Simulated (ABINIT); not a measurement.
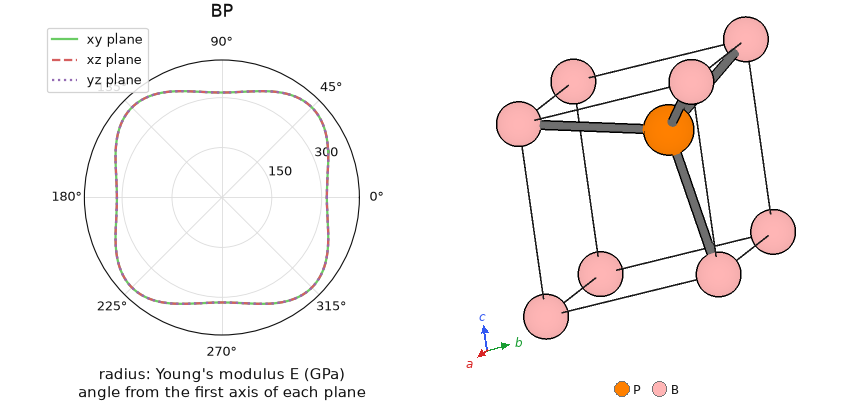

The figure shows the Young's modulus as a function of direction in the xy, xz and yz planes for BP, space group F-43m (No. 216). The cell is drawn beside the plot.

The given structure:
```
CELL_PARAMETERS angstrom
0.00000 2.26047 2.26047
2.26047 0.00000 2.26047
2.26047 2.26047 0.00000
ATOMIC_POSITIONS crystal
P 0.75000 0.75000 0.75000
B 0.00000 0.00000 0.00000
```

Calculation (ABINIT 10.8.3): plane-wave DFT, no spin polarisation; elastic constants in Voigt order on the axes of the given cell. Level: PBEsol.

```json
{"setting": "k mesh", "value": "6×6×6"}
{"setting": "occupations", "value": "fixed"}
{"setting": "potentials", "value": "PseudoDojo NC SR PBEsol v0.4.1 standard"}
{"setting": "wave cutoff", "value": "1034 eV"}
{"setting": "program settings", "value": "cutoff over hint 1"}
```

This calculation gives: bulk modulus 168.8 GPa, shear modulus 163.8 GPa, least Young's modulus over all directions 315.5 GPa and largest 411.9 GPa.

Now B is replaced by In on all its sites, which gives InP in the same structure (cell of 25.43 Å³/atom against 11.55). The second calculation uses wave cutoff 952.3985 eV. Predict the effect.

The bulk modulus falls from 168.8 to 66.7 GPa (−60 %), the shear modulus falls from 163.8 to 32.2 GPa (−80 %), the least Young's modulus over all directions falls from 315.5 to 57.0 GPa (−82 %) and the largest falls from 411.9 to 106.2 GPa (−74 %).

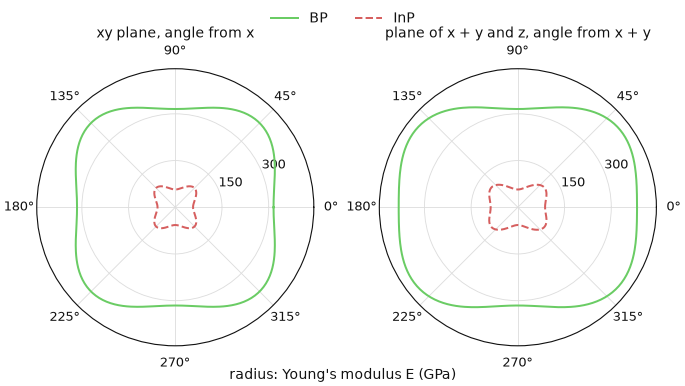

The two results together.

Timing: of two timed runs behind this (PBEsol elastic-constant; inputs of 2 atoms), the shorter took 6.7 min of wall time and the longer 11 min, on 1 to 4 threads or MPI ranks of Arm Neoverse V1 or Intel Xeon at 2.7 GHz. The hosts were shared, so the times are rough.
